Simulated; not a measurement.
System: TbO2.

```xyz
12
Lattice="5.1850 0.0000 0.0000 0.0000 5.1850 0.0000 0.0000 0.0000 5.1850" Properties=species:S:1:pos:R:3 pbc="T T T"
Tb    0.0000    0.0000    0.0000
Tb    2.5925    2.5925    0.0000
Tb    2.5925    0.0000    2.5925
Tb    0.0000    2.5925    2.5925
O     3.8887    1.2962    1.2962
O     1.2962    3.8887    1.2962
O     1.2962    1.2962    3.8887
O     3.8887    3.8887    3.8887
O     1.2962    1.2962    1.2962
O     3.8887    3.8887    1.2962
O     3.8887    1.2962    3.8887
O     1.2962    3.8887    3.8887
```

Space group Fm-3m; computed pressure about 16 GPa in this cell; the SCF solution may not be the lowest one; no Hubbard U on the f states and no spin–orbit coupling; the program warned that an open shell was started evenly filled; spin-polarised.

These are results of Kohn-Sham DFT of a periodic cell, PBE, built-in PAW, not measurements.

Predict the valence pseudo-density, electron localisation function and spin density between the atoms.

Tb–O (2.25 Å): ρ is about 0.56 e/Å³ halfway; the ELF peaks at about 0.85 in the valence shell of O, 0.6 Å from its nucleus, and drops to about 0.20 between the two atoms (no localised pair shows between them).
The largest spin moments sit on Tb: +6.3 μB (×4) in one cell of 12 atoms, with smaller moments on O (up to +0.31 μB): parallel main moments, as the calculation's own cell holds one site of this kind. The cell of the calculation (3 atoms) carries 7.0 μB of net spin moment.

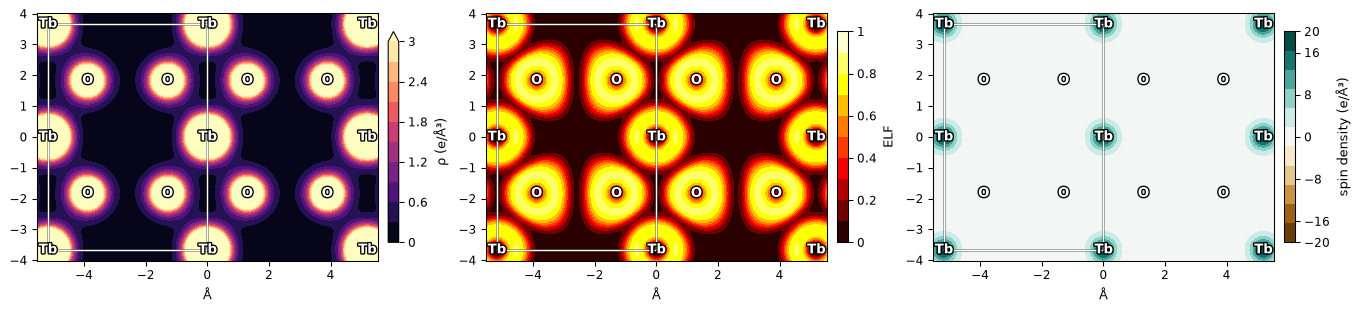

Computed valence pseudo-density, electron localisation function and spin density on the (101) plane of the conventional cell, in this order. 

Core electrons are frozen (PAW), and the valence fields are smoothed inside the atomic spheres.

Timing: a run of the PBE single point behind this (3 atoms in its input) needed 17 s on one thread of Intel Xeon at 2.3 GHz, with a peak memory of 0.36 GiB. The command was `dft run input.yaml --threads 1 --pin off --max-ram 3584MiB --backend cpu --events-out ev --progress --plain --runs-dir out`. The host was shared, and the program was a development build.
